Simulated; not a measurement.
## Geometry relaxation of TiC (part 2 of 3)

Continued. System: TiC (slab, 32 atoms in the cell). Method: DFT PBE+D3(BJ), scalar-relativistic, plane waves, PAW, no spin polarisation; cutoff 420 eV, 3×3×1 k-mesh, Gaussian smearing of 0.1 eV. The structure derives from an entry of the Crystallography Open Database. The input holds or restrains some coordinates. It belongs to a series of runs on one base structure; here: clean slab, lower planes held.

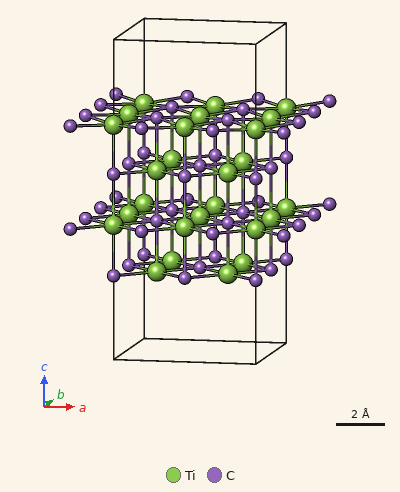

**Figure 1.** The geometry at step 4 of the log (ball-and-stick view of the cell of the calculation, with the vacuum cut short, seen slightly off an axis; bonded neighbours outside the cell are drawn too).

Log, continued
```
SCF iter   1: F=—  HF=-44039.370770 eV  |F-HF|=—  |Δ(HF+E_count)|=         —  Δρ=4.92e-3  dr2=4.02e-1  ethr=1.55e-4  p=0.000 e·Å  D=2.25e-7 V/Å  ΔV_dip=-0.00 eV  dr2_dipole=1.13e-1  V_vac-E_F(+/−)=4.14/4.14 eV  ⟨swp⟩=2.0  Hψ=1465  notcnv=0  defer=69
efield: sawtooth ramp at fractional position 0.9800 (handed on by an earlier solve), width 0.0400; the density the first Hamiltonian is built on has a dipole p = 0.000 e·Å; the dipole correction subtracts the counter field D = 2.25e-7 V/Å, which shifts the + side's vacuum level by -0.00 eV against the − side's; the planar-averaged density in the ramp window peaks in size at 6.5e-6 e/Å³
preconditioner: auto → LDOS  [metal: Δε(μ)=0.073 eV  Ē_g=6.436 eV  σ=0.100 eV  W_gap=0.39  n_scr=156 (ndim 8)  ℏωp=14.6 eV  f_vac=0.556  D(μ)=7.35/eV (n_scr^D=28)  β→1.0]
SCF iter   2: F=—  HF=-44039.417074 eV  |F-HF|=—  |Δ(HF+E_count)|=   4.63e-2  Δρ=6.21e-3  dr2=4.83e-1  ethr=1.55e-4  p=-0.108 e·Å  D=-2.35e-2 V/Å  ΔV_dip=0.53 eV  dr2_dipole=5.09e-3  V_vac-E_F(+/−)=4.66/4.13 eV  ⟨swp⟩=2.7  Hψ=659  notcnv=0  defer=69
SCF iter   3: F=—  HF=-44039.335776 eV  |F-HF|=—  |Δ(HF+E_count)|=   8.13e-2  Δρ=7.30e-4  dr2=5.88e-3  ethr=1.55e-4  p=-0.085 e·Å  D=-1.87e-2 V/Å  ΔV_dip=0.42 eV  dr2_dipole=2.56e-4  V_vac-E_F(+/−)=4.55/4.13 eV  ⟨swp⟩=2.0  Hψ=664  notcnv=0  defer=69
SCF iter   4: F=—  HF=-44039.334743 eV  |F-HF|=—  |Δ(HF+E_count)|=   1.03e-3  Δρ=2.49e-4  dr2=8.47e-4  ethr=2.30e-6  p=-0.081 e·Å  D=-1.78e-2 V/Å  ΔV_dip=0.40 eV  dr2_dipole=1.49e-4  V_vac-E_F(+/−)=4.52/4.12 eV  ⟨swp⟩=3.0  Hψ=897  notcnv=0  defer=69
SCF iter   5: F=-44039.334664 eV  HF=-44039.334679 eV  |F-HF|=1.43e-5  |Δ(HF+E_count)|=   6.38e-5  Δρ=6.18e-5  dr2=3.58e-5  ethr=3.91e-8  p=-0.084 e·Å  D=-1.84e-2 V/Å  ΔV_dip=0.41 eV  dr2_dipole=1.20e-6  V_vac-E_F(+/−)=4.54/4.12 eV  ⟨swp⟩=23.7  Hψ=5472  notcnv=0
SCF 2 converged in 5 iterations: F = -44039.334664 eV  dr2 = 3.58e-5
relax step   2: F+E_penalty+E_count = -44039.33466445 eV  Δ(F+E_penalty+E_count) = -3.075e-1 eV  max|allowed force component| = 5.637e-1 eV/Å  Δτ_max = 0.0837 Å  (5 SCF iters, dr2 threshold 1.00e-4 eV, accepted)
SCF iter   1: F=—  HF=-44039.374298 eV  |F-HF|=—  |Δ(HF+E_count)|=         —  Δρ=1.31e-3  dr2=1.74e-2  ethr=8.31e-5  p=-0.084 e·Å  D=-1.84e-2 V/Å  ΔV_dip=0.41 eV  dr2_dipole=4.67e-4  V_vac-E_F(+/−)=4.54/4.13 eV  ⟨swp⟩=2.0  Hψ=790  notcnv=0  defer=34
efield: sawtooth ramp at fractional position 0.9800 (handed on by an earlier solve), width 0.0400; the density the first Hamiltonian is built on has a dipole p = -0.084 e·Å; the dipole correction subtracts the counter field D = -1.84e-2 V/Å, which shifts the + side's vacuum level by +0.41 eV against the − side's; the planar-averaged density in the ramp window peaks in size at 7.6e-6 e/Å³
preconditioner: auto → LDOS  [metal: Δε(μ)=0.090 eV  Ē_g=6.438 eV  σ=0.100 eV  W_gap=0.45  n_scr=156 (ndim 8)  ℏωp=14.6 eV  f_vac=0.554  D(μ)=8.72/eV (n_scr^D=36)  β→1.0]
SCF iter   2: F=—  HF=-44039.374107 eV  |F-HF|=—  |Δ(HF+E_count)|=   1.91e-4  Δρ=1.12e-3  dr2=1.82e-2  ethr=6.78e-6  p=-0.094 e·Å  D=-2.06e-2 V/Å  ΔV_dip=0.46 eV  dr2_dipole=3.25e-5  V_vac-E_F(+/−)=4.57/4.11 eV  ⟨swp⟩=2.7  Hψ=795  notcnv=0  defer=36
SCF iter   3: F=—  HF=-44039.370956 eV  |F-HF|=—  |Δ(HF+E_count)|=   3.15e-3  Δρ=3.79e-4  dr2=1.57e-3  ethr=6.78e-6  p=-0.084 e·Å  D=-1.84e-2 V/Å  ΔV_dip=0.41 eV  dr2_dipole=1.16e-5  V_vac-E_F(+/−)=4.53/4.11 eV  ⟨swp⟩=2.0  Hψ=600  notcnv=0  defer=36
SCF iter   4: F=—  HF=-44039.370631 eV  |F-HF|=—  |Δ(HF+E_count)|=   3.25e-4  Δρ=8.54e-5  dr2=9.58e-5  ethr=6.13e-7  p=-0.085 e·Å  D=-1.87e-2 V/Å  ΔV_dip=0.42 eV  dr2_dipole=1.02e-5  V_vac-E_F(+/−)=4.53/4.11 eV  ⟨swp⟩=3.0  Hψ=660  notcnv=0  defer=36
SCF iter   5: F=-44039.370611 eV  HF=-44039.370619 eV  |F-HF|=7.62e-6  |Δ(HF+E_count)|=   1.26e-5  Δρ=2.71e-5  dr2=9.06e-6  ethr=7.76e-9  p=-0.086 e·Å  D=-1.88e-2 V/Å  ΔV_dip=0.42 eV  dr2_dipole=5.37e-7  V_vac-E_F(+/−)=4.54/4.11 eV  ⟨swp⟩=21.7  Hψ=5532  notcnv=0
SCF 3 converged in 5 iterations: F = -44039.370611 eV  dr2 = 9.06e-6
relax step   3: F+E_penalty+E_count = -44039.37061101 eV  Δ(F+E_penalty+E_count) = -3.595e-2 eV  max|allowed force component| = 1.513e-1 eV/Å  Δτ_max = 0.0185 Å  (5 SCF iters, dr2 threshold 1.99e-5 eV, accepted)
SCF iter   1: F=—  HF=-44039.375139 eV  |F-HF|=—  |Δ(HF+E_count)|=         —  Δρ=6.69e-4  dr2=7.02e-3  ethr=1.46e-5  p=-0.086 e·Å  D=-1.88e-2 V/Å  ΔV_dip=0.42 eV  dr2_dipole=8.76e-4  V_vac-E_F(+/−)=4.54/4.12 eV  ⟨swp⟩=2.0  Hψ=764  notcnv=0  defer=1
efield: sawtooth ramp at fractional position 0.9800 (handed on by an earlier solve), width 0.0400; the density the first Hamiltonian is built on has a dipole p = -0.086 e·Å; the dipole correction subtracts the counter field D = -1.88e-2 V/Å, which shifts the + side's vacuum level by +0.42 eV against the − side's; the planar-averaged density in the ramp window peaks in size at 7.1e-6 e/Å³
preconditioner: auto → LDOS  [metal: Δε(μ)=0.083 eV  Ē_g=6.433 eV  σ=0.100 eV  W_gap=0.42  n_scr=156 (ndim 8)  ℏωp=14.6 eV  f_vac=0.554  D(μ)=9.00/eV (n_scr^D=38)  β→1.0]
SCF iter   2: F=—  HF=-44039.375403 eV  |F-HF|=—  |Δ(HF+E_count)|=   2.64e-4  Δρ=6.34e-4  dr2=8.46e-3  ethr=2.74e-6  p=-0.102 e·Å  D=-2.23e-2 V/Å  ΔV_dip=0.50 eV  dr2_dipole=1.43e-4  V_vac-E_F(+/−)=4.61/4.11 eV  ⟨swp⟩=3.0  Hψ=764  notcnv=0  defer=2
SCF iter   3: F=—  HF=-44039.373651 eV  |F-HF|=—  |Δ(HF+E_count)|=   1.75e-3  Δρ=1.13e-4  dr2=1.42e-4  ethr=2.74e-6  p=-0.092 e·Å  D=-2.02e-2 V/Å  ΔV_dip=0.45 eV  dr2_dipole=1.21e-5  V_vac-E_F(+/−)=4.57/4.11 eV  ⟨swp⟩=2.0  Hψ=649  notcnv=0  defer=2
SCF iter   4: F=—  HF=-44039.373575 eV  |F-HF|=—  |Δ(HF+E_count)|=   7.64e-5  Δρ=4.95e-5  dr2=4.05e-5  ethr=5.53e-8  p=-0.092 e·Å  D=-2.01e-2 V/Å  ΔV_dip=0.45 eV  dr2_dipole=9.54e-6  V_vac-E_F(+/−)=4.56/4.11 eV  ⟨swp⟩=3.0  Hψ=812  notcnv=0  defer=2
SCF iter   5: F=—  HF=-44039.373571 eV  |F-HF|=—  |Δ(HF+E_count)|=   3.06e-6  Δρ=1.10e-5  dr2=3.89e-6  ethr=1.58e-8  p=-0.092 e·Å  D=-2.01e-2 V/Å  ΔV_dip=0.45 eV  dr2_dipole=1.18e-6  V_vac-E_F(+/−)=4.56/4.11 eV  ⟨swp⟩=2.0  Hψ=574  notcnv=0  defer=2
SCF iter   6: F=-44039.373572 eV  HF=-44039.373572 eV  |F-HF|=3.66e-7  |Δ(HF+E_count)|=   4.52e-7  Δρ=3.82e-6  dr2=4.38e-7  ethr=6.44e-10  p=-0.092 e·Å  D=-2.02e-2 V/Å  ΔV_dip=0.45 eV  dr2_dipole=1.25e-7  V_vac-E_F(+/−)=4.56/4.11 eV  ⟨swp⟩=18.0  Hψ=4127  notcnv=0
SCF 4 converged in 6 iterations: F = -44039.373572 eV  dr2 = 4.38e-7
relax step   4: F+E_penalty+E_count = -44039.37357156 eV  Δ(F+E_penalty+E_count) = -2.961e-3 eV  max|allowed force component| = 1.357e-2 eV/Å  Δτ_max = 0.0068 Å  (6 SCF iters, dr2 threshold 1.65e-6 eV, accepted)
iter 1 solved again at ethr=2.08e-10 eV; its pass at ethr=3.10e-3 eV (dr2=5.31e-7 eV) is discarded
SCF iter   1: F=—  HF=-44039.373378 eV  |F-HF|=—  |Δ(HF+E_count)|=         —  Δρ=4.31e-6  dr2=5.35e-7  ethr=2.08e-10  p=-0.092 e·Å  D=-2.02e-2 V/Å  ΔV_dip=0.45 eV  dr2_dipole=1.79e-7  V_vac-E_F(+/−)=4.56/4.11 eV  ⟨swp⟩=1.3  Hψ=1142  notcnv=0
efield: sawtooth ramp at fractional position 0.9800 (handed on by an earlier solve), width 0.0400; the density the first Hamiltonian is built on has a dipole p = -0.092 e·Å; the dipole correction subtracts the counter field D = -2.02e-2 V/Å, which shifts the + side's vacuum level by +0.45 eV against the − side's; the planar-averaged density in the ramp window peaks in size at 7.1e-6 e/Å³
preconditioner: auto → LDOS  [metal: Δε(μ)=0.082 eV  Ē_g=6.433 eV  σ=0.100 eV  W_gap=0.42  n_scr=156 (ndim 8)  ℏωp=14.6 eV  f_vac=0.554  D(μ)=9.04/eV (n_scr^D=38)  β→1.0]
SCF iter   2: F=—  HF=-44039.373572 eV  |F-HF|=—  |Δ(HF+E_count)|=   1.94e-4  Δρ=4.12e-6  dr2=1.06e-7  ethr=2.08e-10  p=-0.092 e·Å  D=-2.01e-2 V/Å  ΔV_dip=0.45 eV  dr2_dipole=1.00e-9  V_vac-E_F(+/−)=4.56/4.11 eV  ⟨swp⟩=2.7  Hψ=813  notcnv=0
SCF iter   3: F=-44039.373572 eV  HF=-44039.373572 eV  |F-HF|=1.32e-8  |Δ(HF+E_count)|=   1.36e-9  Δρ=1.76e-6  dr2=3.32e-8  ethr=3.91e-11  p=-0.092 e·Å  D=-2.02e-2 V/Å  ΔV_dip=0.45 eV  dr2_dipole=8.76e-10  V_vac-E_F(+/−)=4.56/4.11 eV  ⟨swp⟩=10.7  Hψ=3233  notcnv=0
SCF 5 converged in 3 iterations: F = -44039.373572 eV  dr2 = 3.32e-8
relax step   5: F+E_penalty+E_count = -44039.37357204 eV  Δ(F+E_penalty+E_count) = -4.823e-7 eV  max|allowed force component| = 1.363e-2 eV/Å  Δτ_max = 0.0000 Å  (3 SCF iters, accepted)
WARN: The output density's exchange-correlation potential varies sharply where the density is thin. Do not read a vacuum level from v_tot or v_xc, or from such a field of the output density. On a cell that repeats whose density bears no net charge and no dipole along the vacuum's axis use v_es (v_loc + v_h of the components); under efield.dipole_correction with no amplitude use v_es + v_field, which holds any external_charges[].barrier, or the levels of the report's work_function block, which leave it out; under a non-zero efield.amplitude the vacuum is tilted and has no level; on a cell that repeats and bears such a dipole with no correction it is tilted too, and efield.dipole_correction with no amplitude gives each side of its ramp a level where efield: is served; in a cell that repeats whose density bears a net charge (total_charge, or a fill off its count) it is curved and has none; of a slab under crystal.periodic whose density bears no net charge use v_es, which has a level on each side, short of where the two are joined; of another it falls or rises all the way out and has none; of a slab beside external_charges read slab_vacuum_level instead, which it has where they leave it neutral. The grid or the basis barely resolves most such structure, and the values can differ between equally converged runs; as a rule a tighter scf.convergence.dr2_threshold does not remove it. Where the density itself ripples (under the LDA too) a higher basis.ecutwfc lessens it. The files hold the spikes' plane waves up to the density's cutoff. Files: v_tot_of_output_density and the like, and their columns of v_z.tsv (output.write_potential); v_xc_of_output_density and the like, and their columns of v_comp_z.tsv (output.write_potential_components). Measured: with its Gaussian average of σ = 0.25 Å subtracted twice, the exchange-correlation potential is over 0.1 eV at 165 of the grid points where the equally averaged density (valence and model cores) is under 1e-3 e/Å³, and 0.371 eV at the most among them, at an averaged density of 1.9e-7 e/Å³. The input density's (outcome.potential() and, of a run that writes arrays, v_tot and v_xc) is over 0.1 eV, so measured, at 25 points of its own thin density, 0.140 eV at the most. See output.write_potential in the manual, Limitations
SCF converged after 3 iterations
Free energy (F): -44039.373572 eV
Harris-Foulkes:  -44039.373572 eV  (|F-HF|=1.32e-8)
Internal energy: -44039.328349 eV  (E = F + TS)
E sigma→0 (E₀):  -44039.350960 eV
Entropy (-TS):   -0.045224 eV (-1.413 meV/atom)
Fermi energy:    3.093807 eV
Dipole field:    D = -0.020173 V/Å  (p = -0.092120 e·Å, saw-weighted, corrected)
Work function:   Φ+ = 4.5641 eV   Φ− = 4.1115 eV
Levels:          The Fermi level and band energies are counted from a zero that moves with the ramp; work functions are not
--- Per-component energies (eV) ---
  E_band       = -4669.101807
  E_kinetic    = 5785.954419
  E_local      = -249265.155688  (includes V_loc(G=0)·N_el)
  E_nonlocal   = 517.734923
  E_hartree    = 122016.222103
  E_xc         = -2350.119177
  E_vxc        = -2933.440310  (∫ρ·V_xc dr)
  E_paw        = -18325.727929  (= ΣΔE_a)
  E_vpaw       = -2806.546101  (= ΣTr[D̂ρ^β])
  E_aug_tail   = 0.002263  (compensation charges beyond the density's cutoff)
  E_efield     = 0.000929  (sawtooth field / dipole correction)
  E_vefield    = -0.072257  (∫n·V_field dr)
  E_ewald      = 97592.651711
  E_disp       = -10.891903  (pairwise vdW)
  E_smearing   = -0.045224  (= −TS)
  E_closure    = 0.000000  (closes the sum)
  Σ components = -44039.373572   (vs F -44039.373572, Δ=0.00e0)
--- Forces (eV/Å), atoms counted from 1 ---
  atom   1  Ti    -0.00000000    -0.00000000     1.51447765
  atom   2  Ti    -0.00000000    -0.00000000     1.51447765
  atom   3  Ti    -0.00000000    -0.00000000     1.51447765
  atom   4  Ti    -0.00000000     0.00000000     1.51447765
  atom   5  C      0.00000000     0.00000000    -1.21248060
  atom   6  C      0.00000000     0.00000000    -1.21248060
  atom   7  C      0.00000000     0.00000000    -1.21248060
  atom   8  C      0.00000000    -0.00000000    -1.21248060
  atom   9  Ti     0.00000000    -0.00000000     0.14721878
  atom  10  Ti     0.00000000    -0.00000000     0.14721878
  atom  11  Ti     0.00000000     0.00000000     0.14721878
  atom  12  Ti     0.00000000     0.00000000     0.14721878
  atom  13  C      0.00000000     0.00000000    -0.45714488
  atom  14  C      0.00000000     0.00000000    -0.45714488
  atom  15  C      0.00000000     0.00000000    -0.45714488
  atom  16  C      0.00000000    -0.00000000    -0.45714488
  atom  17  Ti     0.00000000     0.00000000     0.01362764
  atom  18  Ti     0.00000000     0.00000000     0.01362764
  atom  19  Ti     0.00000000    -0.00000000     0.01362764
  atom  20  Ti     0.00000000     0.00000000     0.01362764
  atom  21  C     -0.00000000    -0.00000000    -0.00575403
  atom  22  C     -0.00000000     0.00000000    -0.00575403
  atom  23  C     -0.00000000    -0.00000000    -0.00575403
  atom  24  C      0.00000000    -0.00000000    -0.00575403
  atom  25  Ti     0.00000000    -0.00000000     0.01322830
  atom  26  Ti    -0.00000000     0.00000000     0.01322830
  atom  27  Ti     0.00000000     0.00000000     0.01322830
  atom  28  Ti     0.00000000     0.00000000     0.01322830
  atom  29  C     -0.00000000     0.00000000    -0.01320476
  atom  30  C     -0.00000000     0.00000000    -0.01320476
  atom  31  C     -0.00000000     0.00000000    -0.01320476
  atom  32  C     -0.00000000     0.00000000    -0.01320476
  max |Σ_I F_I| component: 1.28e-4 eV/Å
--- Band table (eV) ---
```

Run time: a run of the PBE+D3(BJ) relaxation behind this (32 atoms in its input) took 76 s of wall time on 4 threads of Arm Neoverse V1, with a peak memory of 1.9 GiB. Launch command: `dft run input.yaml --threads 4 --pin off --max-ram 10240MiB --backend cpu --events-out ev --progress --plain --runs-dir out`. The host was shared, and the program was a development build.
